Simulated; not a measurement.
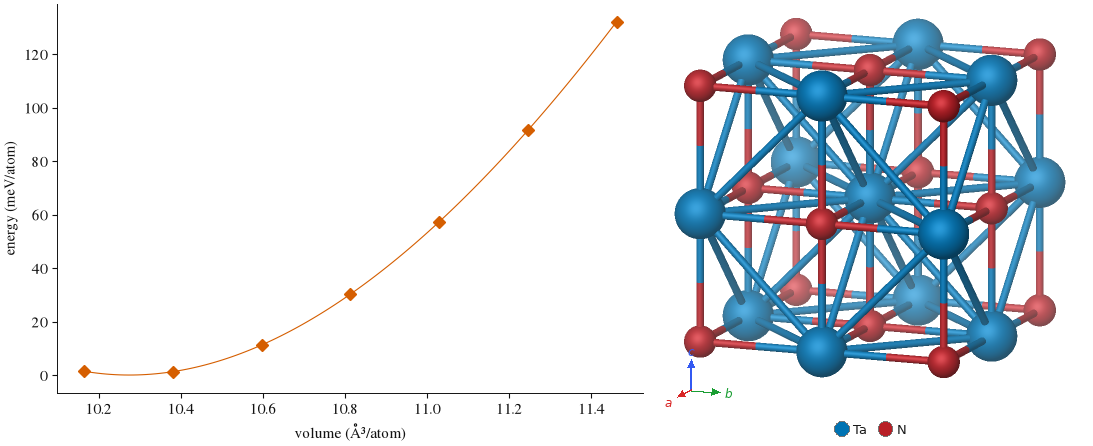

Method: plane-wave DFT, no spin polarisation; energies at scaled volumes of the given cell, shape and fractions fixed, counted from the fit's minimum, third-order Birch-Murnaghan fit. Level: LDA.

| setting | value |
| --- | --- |
| k mesh | 10×10×10 |
| occupations | Fermi–Dirac |
| smearing width | 0.05 eV |
| potentials | built-in PAW |
| wave cutoff | 420 eV |
| density cutoff | 1680 eV |

Cell as given: a = 3.127 Å, b = 3.127 Å, c = 3.127 Å, α = 60.00°, β = 60.00°, γ = 60.00°; 2 atoms.

**Figure.** Energy against volume for TaN, space group Fm-3m (No. 225). The conventional cell is drawn beside the plot.

A third-order Birch–Murnaghan fit gives V0 = 10.28 Å³/atom, B0 = 377 GPa and B′ = 4.5. The energy is 1 meV/atom at volume 10.16 Å³/atom and 132 meV/atom at 11.46 Å³/atom; the lowest computed point is at volume 10.38 Å³/atom (1 meV/atom), in a single well.

Timing: the LDA equation of state behind this (2 atoms in its input) took 6.9 s (wall time) on 2 threads of Arm Neoverse V1. The host was shared with other jobs. The program was a development build.
